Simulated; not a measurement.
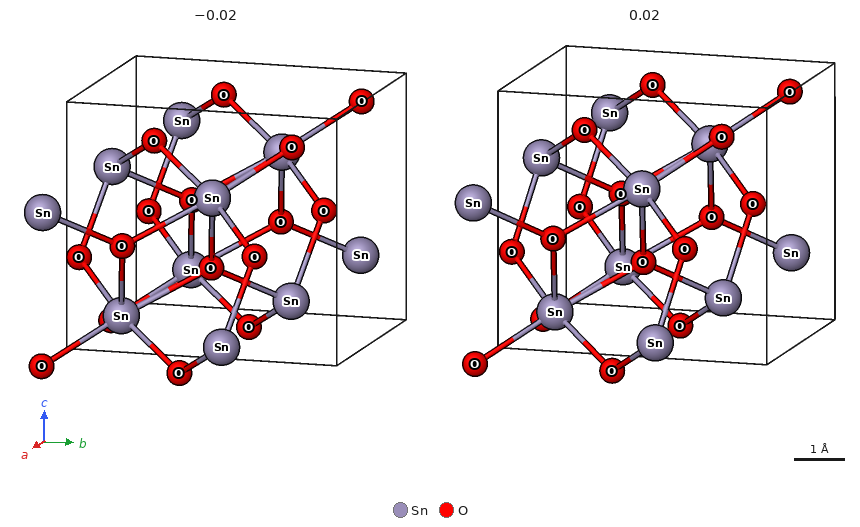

Crystalline SnO$_{2}$ (set up in Pbcn), under uniaxial strain along c (a, b and atoms relaxed), with energies (extrapolated to zero smearing) counted from the relaxed crystal, which is the row at zero. The picture shows the first and the last member. A ball-and-stick model of the cell of the calculation, repeated 2 × 1 × 1 with one cell outlined, seen slightly off an axis.

Computed with an electronic-structure code: DFT r2SCAN, scalar-relativistic, plane waves, PAW. (plane-wave cutoff 500 eV; k-point mesh 6 × 6 × 6; occupations gaussian; smearing width 0.02 eV; no spin polarisation; force threshold 0.008 eV/Å)

```
strain  energy (meV/atom)  a (Å)  b (Å)  c (Å)  band gap (eV)
 −0.02               3.64  4.781  5.759  5.133           2.15
 −0.01               0.91  4.757  5.751  5.186           2.12
   0.0               0.00  4.732  5.743  5.238           2.07
  0.01                  ?      ?      ?      ?              ?
  0.02               3.52  4.683  5.732  5.343           1.92
```

Estimate the missing row from the others, and compare with the calculation.

A parabola through three neighbouring rows (−0.01, 0.0, 0.02) gives, with Lagrange weights, (−0.3333)(0.91) + (1.0000)(0.00) + (0.3333)(3.52) = 0.87 meV/atom. The calculation gives 0.88 meV/atom (a = 4.707 Å, b = 5.738 Å, c = 5.290 Å). The estimate is 0.01 meV/atom too low. For the gap a parabola through the rows −0.01, 0.0, 0.02 gives 2.00 eV, and the calculation 1.99 eV (semilocal gaps, lower than measured ones as a rule). From the first member to the last: O–Sn 2.049 → 2.081 Å, O–Sn 2.115 → 2.101 Å, O–Sn 2.031 → 2.039 Å.

The whole series:

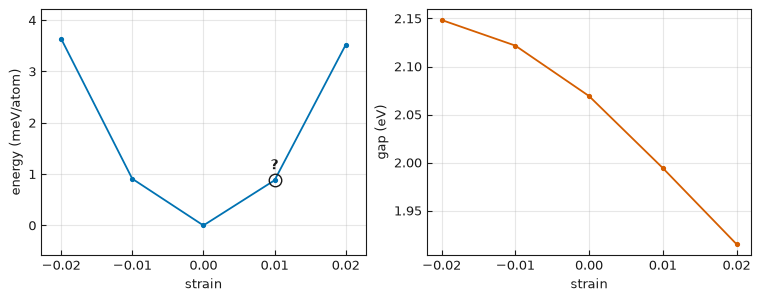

Each member starts from this one structure; whether another phase lies lower wasn't checked.

Wall times with 12 atoms in the input, where recorded: r2SCAN single point, 55 s; r2SCAN cell relaxation (4 runs), 5.6 to 6.2 min each. They ran on 2 threads of Intel Xeon at 2.5 GHz (Skylake/Cascade Lake). Launch command: `dft run input.yaml --threads 2 --pin off --max-ram 5120MiB --backend cpu --events-out ev --progress --plain --runs-dir out`. This isn't a like-for-like benchmark. The hosts were shared, so the times are rough. The program was a development build.
